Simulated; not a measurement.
# Calculations on Si₈C₇

Part 1: Relaxation

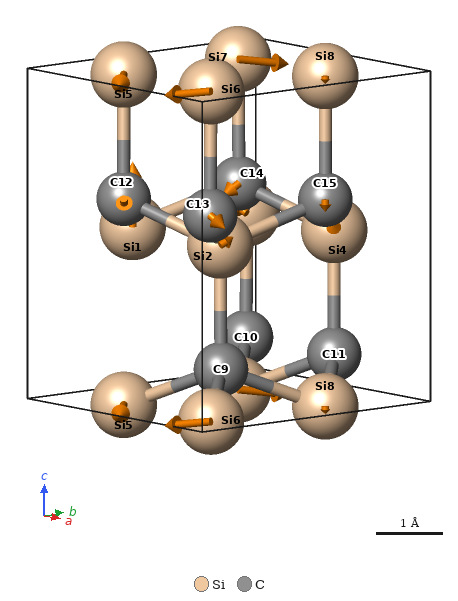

A relaxation of a defect cell of composition Si8C7 (cell charge +1). The starting structure is drawn; orange arrows show the displacements, magnified 20 times.

Style: ball-and-stick. Shown: the cell of the calculation, reduced to other axes, from a free direction. Lengths and directions refer to the drawn axes.

Case: C vacancy (site b), charge +1, atoms relaxed at the host's cell.

Computed with DFT PBE, scalar-relativistic, plane waves, PAW. (plane-wave cutoff 420 eV; k-point mesh 2 × 2 × 2; occupations gaussian; smearing width 0.01 eV; collinear spin; atoms relaxed in a fixed cell; force threshold 0.025 eV/Å; at most 45 steps)

Atoms of which element are displaced furthest, and by how much?

Silicon: up to 0.050 Å, against 0.017 Å for carbon.

Describe the change and its energy.

The atom that moves furthest is a Si atom (0.050 Å along +c). By element the largest moves are Si 0.050 Å, C 0.017 Å. The lattice vectors keep their values. Among the contacts that change: C–Si 1.901 → 1.870 Å, C–Si 1.905 → 1.914 Å, C–Si 1.883 → 1.890 Å. Among the angles between lasting bonds that change: Si–C–Si 108.5° → 106.3°. Over 4 geometry steps the energy falls by 93.0 meV per cell of the calculation. Largest force component: 0.75 eV/Å at the start, 0.015 eV/Å at the end.

Limits of the set-up: the k-point mesh may be coarse for a cell with partly filled bands; the periodic images lie only 5.1 Å apart, so the values are limited by the cell's size; the cell is charged, on a uniform background, and energies carry no finite-size correction.

Part 2: Relaxation

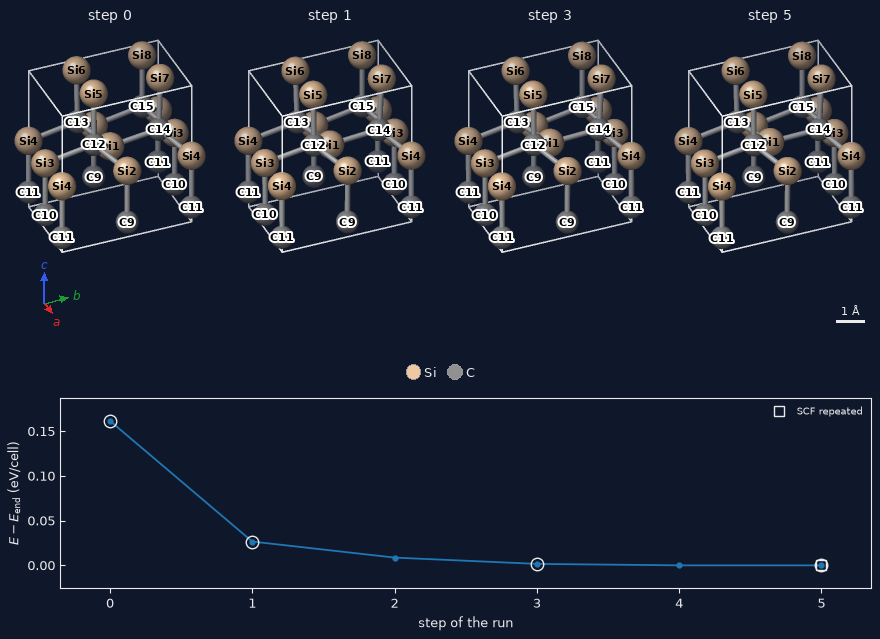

Frames of a relaxation of a defect cell of composition Si8C7 (cell charge +2), marked on the history of the run. Style: ball-and-stick. Shown: the cell of the calculation, reduced to other axes (origin shifted), slightly off an axis. Lengths and directions refer to the drawn axes.

Case: C vacancy (site b), charge +2, atoms relaxed at the host's cell.

The calculation used DFT PBE, scalar-relativistic, plane waves, PAW.

Input
```yaml
crystal:
  lattice:
    - [0.0, 0.0, -5.0742922873]
    - [3.0919365181, -5.3553911431, 0.0]
    - [-6.1838730361, 0.0, 0.0]
  atoms:
    - { symbol: Si, position: [0.5153885273, 0.1666666667, 0.3333333333] }
    - { symbol: Si, position: [0.5017094605, 0.667802388, 0.3356047759] }
    - { symbol: Si, position: [0.5017094605, 0.1643952241, 0.832197612] }
    - { symbol: Si, position: [0.5017094605, 0.667802388, 0.832197612] }
    - { symbol: Si, position: [-0.0016595214, 0.337665764, 0.162334236] }
    - { symbol: Si, position: [-0.0016595214, 0.824668472, 0.162334236] }
    - { symbol: Si, position: [-0.0016595214, 0.337665764, 0.675331528] }
    - { symbol: Si, position: [-0.0020903735, 0.8333333333, 0.6666666667] }
    - { symbol: C, position: [0.1245356106, 0.6678618734, 0.3357237468] }
    - { symbol: C, position: [0.1245356106, 0.1642762532, 0.8321381266] }
    - { symbol: C, position: [0.1245356106, 0.6678618734, 0.8321381266] }
    - { symbol: C, position: [0.6217505455, 0.3337877692, 0.1662122308] }
    - { symbol: C, position: [0.6217505455, 0.8324244615, 0.1662122308] }
    - { symbol: C, position: [0.6217505455, 0.3337877692, 0.6675755385] }
    - { symbol: C, position: [0.6231118532, 0.8333333333, 0.6666666667] }
  host:
    lattice:
      - [3.0919365181, 0.0, 0.0]
      - [-1.545968259, 2.6776955715, 0.0]
      - [0.0, 0.0, 5.0742922873]
    atoms:
      - { symbol: Si, position: [0.3333333333, 0.6666666667, 0.4995817071] }
      - { symbol: Si, position: [0.6666666667, 0.3333333333, 0.9995817071] }
      - { symbol: C, position: [0.3333333333, 0.6666666667, 0.8754182929] }
      - { symbol: C, position: [0.6666666667, 0.3333333333, 0.3754182929] }
total_charge: 2
basis:
  ecutwfc: 420
  xc_grid: 2
kpoints:
  mp_grid: { grid: [2, 2, 2], shift: [0.0, 0.0, 0.0] }
hamiltonian:
  xc: pbe
scf:
  occupations: { method: gaussian, width: 0.01 }
output:
  forces: true
  stress: false
  eigenvalues: true
  charged_corrections:
    defect_position: [0.12458171, 0.16666667, 0.33333333]
    epsilon: [[10.2149, 0.0, 0.0], [0.0, 10.2149, 0.0], [0.0, 0.0, 11.3839]]
  write_density: true
  write_potential: true
  elf: true
  volumetric_format: npy
relax:
  adjacent_minimum: "off"
  f_tol: 0.025
  max_steps: 45
```

Command:
```bash
dft run input.yaml --threads 4 --pin off --max-ram 8192MiB --backend cpu --events-out ev --progress --plain --runs-dir out
```

What happens along the run?

The atom that moves furthest is Si1 (0.16 Å along +c). Largest moves by element: Si 0.16 Å, C 0.01 Å. The cell doesn't change. Near-neighbour distances that change, for instance: Si1–C12 1.870 → 1.835 Å, Si5–C12 1.911 → 1.892 Å, Si2–C15 1.877 → 1.863 Å, Si5–C10 1.881 → 1.869 Å. Bond angles that change, for instance: C12–Si1–C13 112.0° → 115.9°, Si1–C13–Si6 108.0° → 104.4°, Si5–C10–Si7 106.3° → 102.9°. After 4 accepted moves (5 points after the start) the energy has fallen by 0.162 eV per cell of the calculation. Largest force component: 0.96 eV/Å at the start, 0.0061 eV/Å at the end. 1 step only repeated the SCF at the same geometry. From step 0 to 1: Si atoms move most (0.07 Å), energy −0.135 eV per cell of the calculation. From step 1 to 3: Si1 moves most (0.07 Å), energy −25.0 meV per cell of the calculation. From step 3 to 5: Si1 moves most (0.03 Å), energy −1.6 meV per cell of the calculation.

Limits of the set-up: the periodic images lie only 5.1 Å apart, so the values are limited by the cell's size; the cell is charged, on a uniform background, and energies carry no finite-size correction.

Part 3: Defect

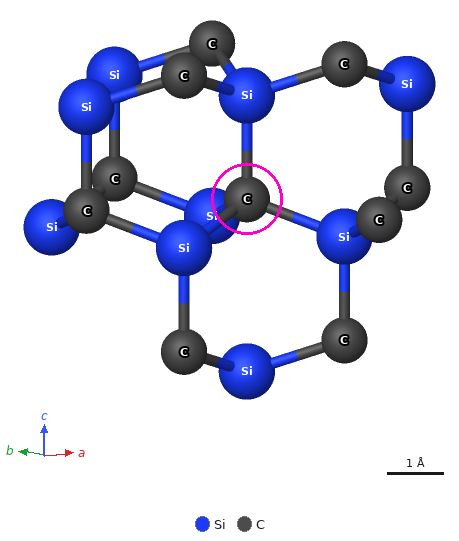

Perfect SiC. A ball-and-stick model of the atoms within 3.9 Å of one point, in a slice 4.2 Å thick across the line of sight, seen from a free direction.

Theory: DFT PBE, scalar-relativistic, plane waves, PAW. Set-up: plane-wave cutoff 420 eV; k-point mesh 2 × 2 × 2; occupations gaussian; smearing width 0.01 eV; no spin polarisation. The cell is small and the k-mesh coarse, so the numbers are rough. The axes drawn are those of the host's conventional cell.

A carbon atom is taken out (a vacancy) at the ringed place, in charge state 0. The supercell has 16 sites, and the atoms are relaxed at the host's cell.

> How do the neighbours respond?

Around the empty C site the host had 4 Si at 1.89 to 1.91 Å; after relaxation the nearest atoms are 4 Si at 1.90 to 1.93 Å. Of the host's atoms, a silicon atom moves furthest from its site, by 0.03 Å. Relaxing the atoms from the host's sites lowers the energy by 0.03 eV. At a tolerance of 0.02 Å the relaxed supercell has space group P3m1.

The relaxed defect, seen from the same direction:

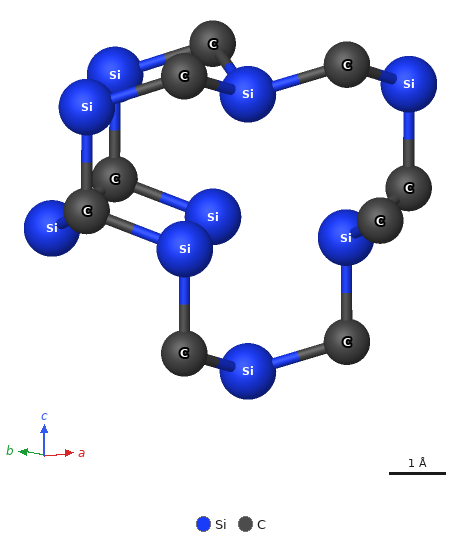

Wall-clock times, where recorded: PBE single point (16 atoms), 0.57 s; PBE relaxation (3 runs, 15 atoms), 1.3 to 4 s each. They ran on 4 threads of Intel Xeon Gold 6455B (Sapphire Rapids). This isn't a like-for-like benchmark. The machines were shared, so the times are rough. The program was a development build.
